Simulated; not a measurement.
System: CsSnBr₃, space group Pnma (No. 62), 20 atoms in the cell.

```cif
data_structure
_symmetry_space_group_name_H-M 'Pnma'
_symmetry_Int_Tables_number 62
_cell_length_a 8.2485
_cell_length_b 11.6632
_cell_length_c 8.1437
_cell_angle_alpha 90.000
_cell_angle_beta 90.000
_cell_angle_gamma 90.000
_cell_volume 783.46
loop_
_atom_site_label
_atom_site_type_symbol
_atom_site_symmetry_multiplicity
_atom_site_Wyckoff_symbol
_atom_site_fract_x
_atom_site_fract_y
_atom_site_fract_z
_atom_site_occupancy
Cs1 Cs 4 c 0.45849 0.25000 0.51092 1
Sn1 Sn 4 b 0.00000 0.50000 0.50000 1
Br1 Br 4 c 0.99661 0.75000 0.55243 1
Br2 Br 8 d 0.21429 0.02627 0.78646 1
```

Level of theory: DFT, PBE0, plane waves, PAW, no spin polarisation, 2×2×2 k mesh.

Predict the main features of the density of states.

There is a gap; over the k points computed it is 1.90 eV (direct among those points). Within the window shown, the tallest peak of the filled states lies 3.4 eV under the valence-band top, at about 48 states per eV and cell.

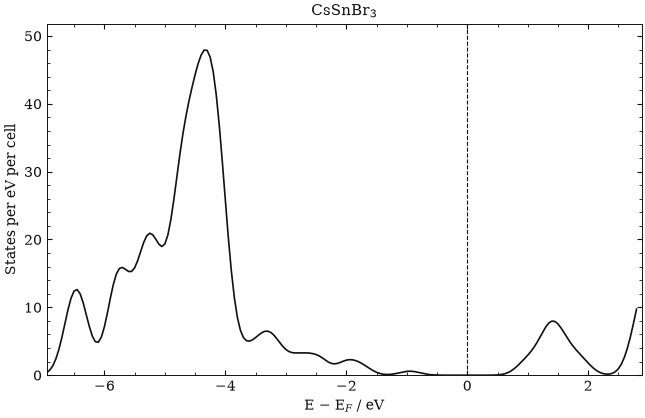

Density of states. Energies are counted from the Fermi level, put mid-gap where there is a gap. The curve is built from the levels of the k mesh with Gaussians 0.4 eV wide, which also blur the band edges.

Time and hardware: the PBE0 single point behind this (20 atoms in its input) needed 95 s (wall time) on one NVIDIA H100 GPU, with 4 threads of AMD EPYC 7R13 (Zen 3). The host was shared with other jobs. The program was a development build.
